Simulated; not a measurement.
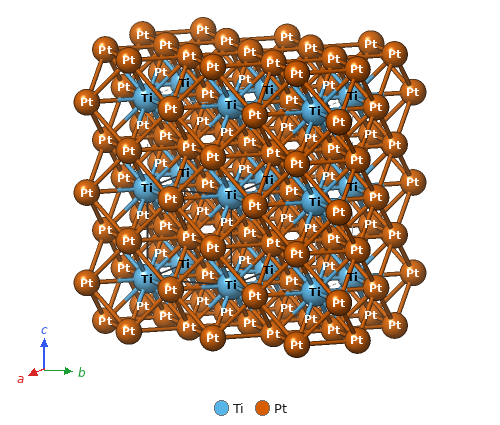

The compound is TiPt3 (space group Pm-3m, No. 221), taken as coordinates from a relaxation with the program, DFT PBE, scalar-relativistic, plane waves, PAW.

Bonds are taken as Pt–Pt below 3.1 Å and Pt–Ti below 3.1 Å; no other contact counts. Simplification: prune 0- and 1-connected atoms, fold 2-connected ones into links.

Q: What kind of net remains, and which atoms are its nodes?

A: A uninodal 12-connected, three-periodic net: Ti and Pt are 12-connected nodes.

Q: Does the net have a name?

A: It is the fcu net, known from cubic close packing.

Q: Is the net interpenetrated?

A: It is a single net, without interpenetration.

Q: How many nodes does the smallest cycle have?

A: Three.

The simplified net, drawn on the atoms' positions. Nodes are coloured by element. Edges to nodes outside the piece are drawn as stubs.

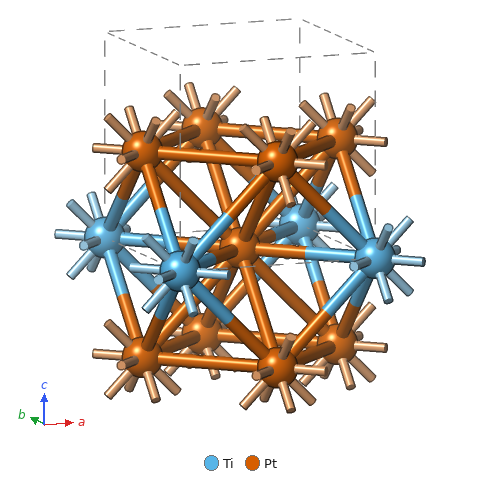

The PBE cell relaxation behind this (4 atoms in its input) took 13 s of wall time on one thread of Intel Xeon Platinum 8488C (Sapphire Rapids). The host was shared, and the program was a development build.
